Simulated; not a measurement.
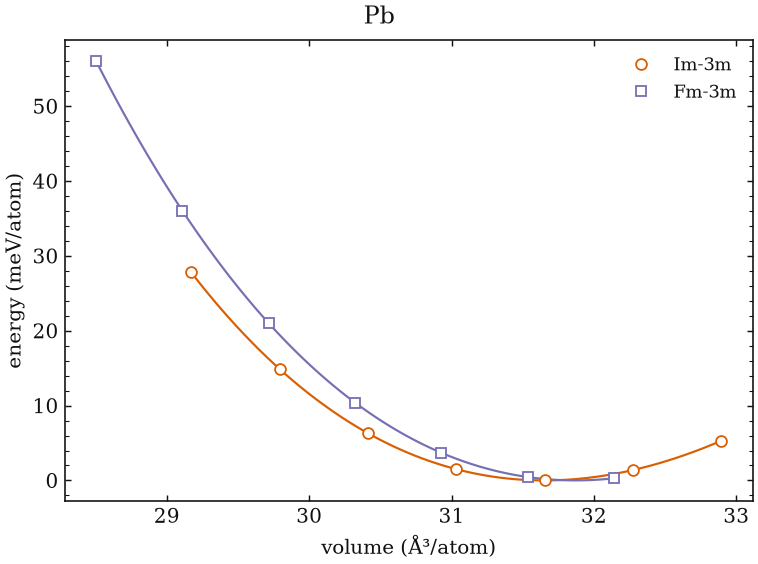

The plot gives the computed energy against volume, with one curve for each structure, for Pb. Each energy curve has its own zero, so the curves don't rank the structures.

Calculation: plane-wave DFT, no spin polarisation; energies at scaled volumes of the given cell, shape and fractions fixed, counted from the fit's minimum, third-order Birch-Murnaghan fit. Level: PBE.

k mesh 9×9×9; occupations Fermi–Dirac; smearing width 0.05 eV; potentials built-in PAW; wave cutoff 420 eV; density cutoff 1680 eV.

Give the values behind the plot as a table.

Im-3m:
| volume (Å³/atom) | energy (meV/atom) |
| --- | --- |
| 29.17 | 27.80 |
| 29.79 | 14.91 |
| 30.41 | 6.31 |
| 31.03 | 1.49 |
| 31.65 | 0.00 |
| 32.27 | 1.39 |
| 32.90 | 5.30 |

Fm-3m:
| volume (Å³/atom) | energy (meV/atom) |
| --- | --- |
| 28.50 | 56.04 |
| 29.11 | 36.04 |
| 29.72 | 21.00 |
| 30.32 | 10.38 |
| 30.93 | 3.70 |
| 31.54 | 0.45 |
| 32.14 | 0.28 |

Limits of the calculation: spin-orbit coupling left out, heavy elements.

Of two timed runs behind this (PBE equation of state), the shorter took 6.6 s of wall time and the longer 9.2 s, on one thread of Intel Xeon at 2.3 GHz. The hosts were shared with other jobs. The program was a development build.
